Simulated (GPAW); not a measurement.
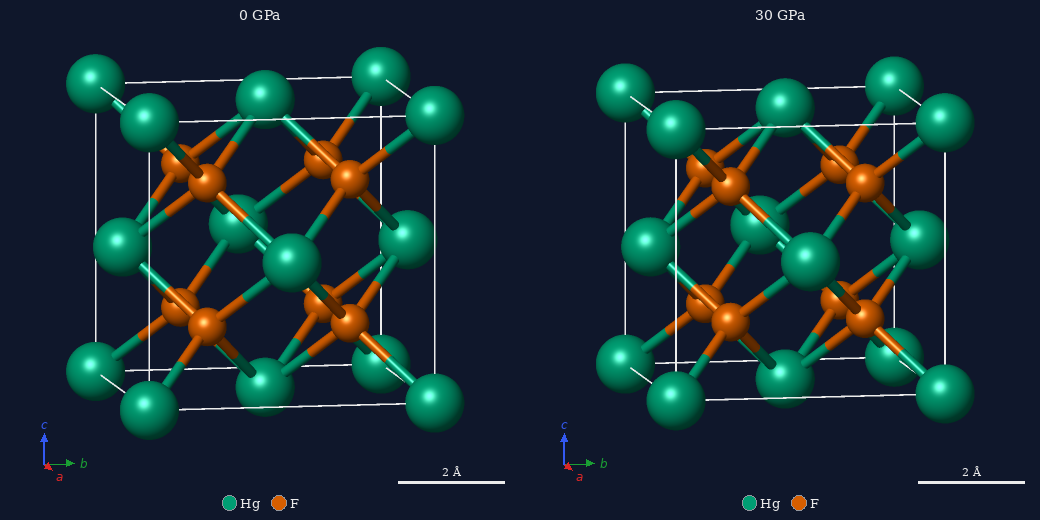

HgF₂, fluorite (CaF₂ type), space group Fm-3m (No. 225), relaxed (cell and atoms) under a series of hydrostatic pressures; the conventional cell is drawn at the lowest and the highest, to one scale (sticks follow a distance rule). The start was a structure as deposited in the Crystallography Open Database.

Alike in all runs: GPAW 26.7.0; functional PBEsol; potentials PAW data sets generated in the run's folder for this functional; cutoff 800 eV; k mesh 8 × 8 × 8 on the run's cell of 3 atoms; occupations fermi-dirac, width 0.05 eV; no spin polarisation; no spin-orbit coupling.

```tsv
pressure (GPa)	volume (Å³/atom)	a (Å)	gap (eV)
0.0	14.038	5.523	0.95
2.1	13.780	5.489	0.95
5.0	?	?	?
9.9	13.017	5.386	0.93
20.0	12.296	5.284	0.92
29.9	11.756	5.206	0.91
```

What equation of state do the given rows imply, and what volume does it predict for the missing row?

Answer. The fit gives V0 = 14.04 Å³/atom, B0 = 108 GPa and B0′ = 5.0, which puts the volume at 5.0 GPa at 13.47 Å³/atom. The run gave volume 13.468 Å³/atom; a 5.447 Å; gap 0.94 eV.

How does the gap move over the whole range?

Answer. It narrows from 0.95 to 0.91 eV.

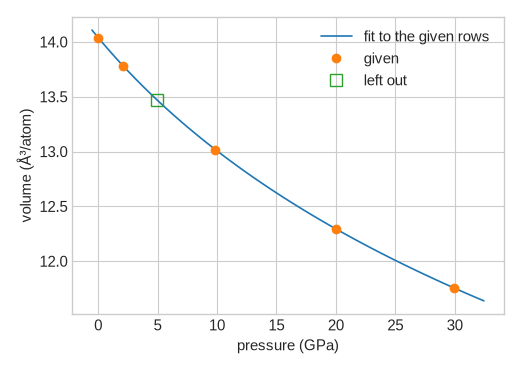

Volume against pressure, with the fit. The structure was kept in its own symmetry, so a change to another phase within this range wouldn't be seen. Gaps are the least found on the k-mesh, which can miss the band edges.

Caveat: later steps reuse the first step's grids; spin-orbit coupling is left out, which shifts the gaps of compounds of heavy elements.

Timing: 6 timed runs behind this (PBEsol cell relaxation; inputs of 3 atoms) took 75 s to 1.9 min of wall time each (median 98 s), on one thread of Arm Neoverse V2. The hosts were shared with other jobs, which can slow a run.
